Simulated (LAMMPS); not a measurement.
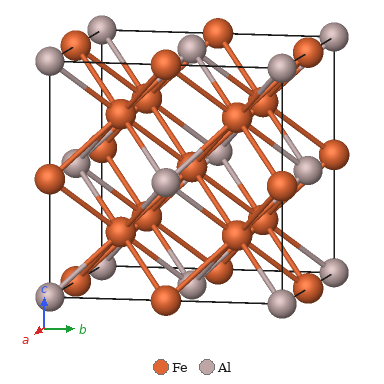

System: AlFe₃, space group Fm-3m (No. 225). The picture shows the conventional cell.

Input of the run:
```
units metal
atom_style atomic
boundary p p p
atom_modify map array
read_data data.AlFe3
pair_style meam
pair_coeff * * library.meam AlS SiS MgS CuS FeS AlSiMgCuFe.meam AlS FeS
neighbor 2.0 bin
neigh_modify every 1 delay 0 check yes one 10000 page 200000
thermo_style custom step temp pe ke etotal press pxx pyy pzz pyz pxz pxy lx ly lz xy xz yz fmax
thermo_modify norm no format float %.10g
thermo 1
dump d all custom 1 dump.txt id type xsu ysu zsu fx fy fz
dump_modify d sort id format float %.9g
run 0
undump d
thermo 0
thermo_style custom step pe press vol pxx pyy pzz pyz pxz pxy fmax
thermo_modify norm no format float %.10g
change_box all x scale 0.979586108716 y scale 0.979586108716 z scale 0.979586108716 xy final $(xy*0.979586108716) xz final $(xz*0.979586108716) yz final $(yz*0.979586108716) remap units box
run 0
print "eos $(vol/atoms:%.8f) $(pe/atoms:%.9f) $(press:%.4f)"
change_box all x scale 1.007042485551 y scale 1.007042485551 z scale 1.007042485551 xy final $(xy*1.007042485551) xz final $(xz*1.007042485551) yz final $(yz*1.007042485551) remap units box
run 0
print "eos $(vol/atoms:%.8f) $(pe/atoms:%.9f) $(press:%.4f)"
change_box all x scale 1.006896769663 y scale 1.006896769663 z scale 1.006896769663 xy final $(xy*1.006896769663) xz final $(xz*1.006896769663) yz final $(yz*1.006896769663) remap units box
run 0
print "eos $(vol/atoms:%.8f) $(pe/atoms:%.9f) $(press:%.4f)"
change_box all x scale 1.006756961724 y scale 1.006756961724 z scale 1.006756961724 xy final $(xy*1.006756961724) xz final $(xz*1.006756961724) yz final $(yz*1.006756961724) remap units box
run 0
print "eos $(vol/atoms:%.8f) $(pe/atoms:%.9f) $(press:%.4f)"
change_box all x scale 1.006622709560 y scale 1.006622709560 z scale 1.006622709560 xy final $(xy*1.006622709560) xz final $(xz*1.006622709560) yz final $(yz*1.006622709560) remap units box
run 0
print "eos $(vol/atoms:%.8f) $(pe/atoms:%.9f) $(press:%.4f)"
change_box all x scale 1.006493688448 y scale 1.006493688448 z scale 1.006493688448 xy final $(xy*1.006493688448) xz final $(xz*1.006493688448) yz final $(yz*1.006493688448) remap units box
run 0
print "eos $(vol/atoms:%.8f) $(pe/atoms:%.9f) $(press:%.4f)"
change_box all x scale 1.006369598483 y scale 1.006369598483 z scale 1.006369598483 xy final $(xy*1.006369598483) xz final $(xz*1.006369598483) yz final $(yz*1.006369598483) remap units box
run 0
print "eos $(vol/atoms:%.8f) $(pe/atoms:%.9f) $(press:%.4f)"
```

Launched with:
```bash
lmp -in in.lammps -log none -nocite
```

How it was computed, with LAMMPS 22 Jul 2025 update 4: interatomic potential or force field; energies at scaled volumes of the given cell, shape and fractions fixed unless a setting frees them, counted from the fit's minimum, third-order Birch-Murnaghan fit.

| setting | value |
| --- | --- |
| method | MEAM |
| potentials | AlSiMgCuFe.meam |

Describe the result: the energy against volume. The volume takes the values 11.31, 11.55, 11.79, 12.03, 12.27, 12.51, 12.76 Å³/atom.

A third-order Birch–Murnaghan fit gives V0 = 12.01 Å³/atom, B0 = 137 GPa and B′ = 4.4. The energy is 19.45 meV/atom at volume 11.31 Å³/atom and 17.77 meV/atom at 12.76 Å³/atom; the lowest computed point is at volume 12.03 Å³/atom (0.02 meV/atom).

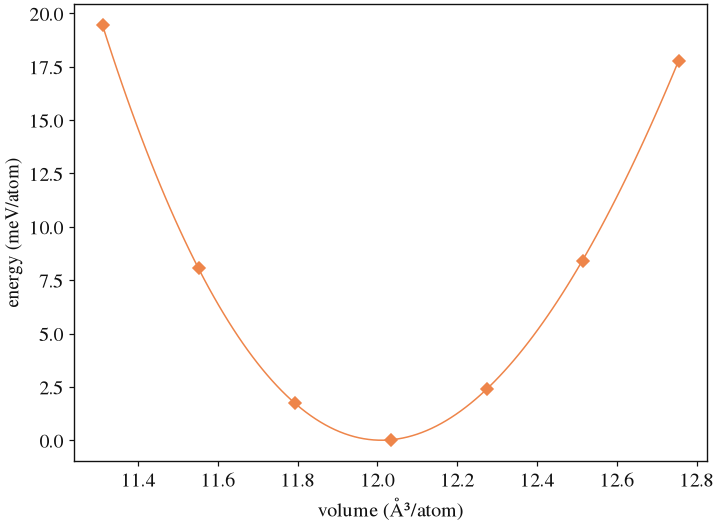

The LAMMPS run behind this took 0.18 s of wall time on one thread of Intel Xeon 6975P-C (Granite Rapids). The host was shared, so the time is rough.
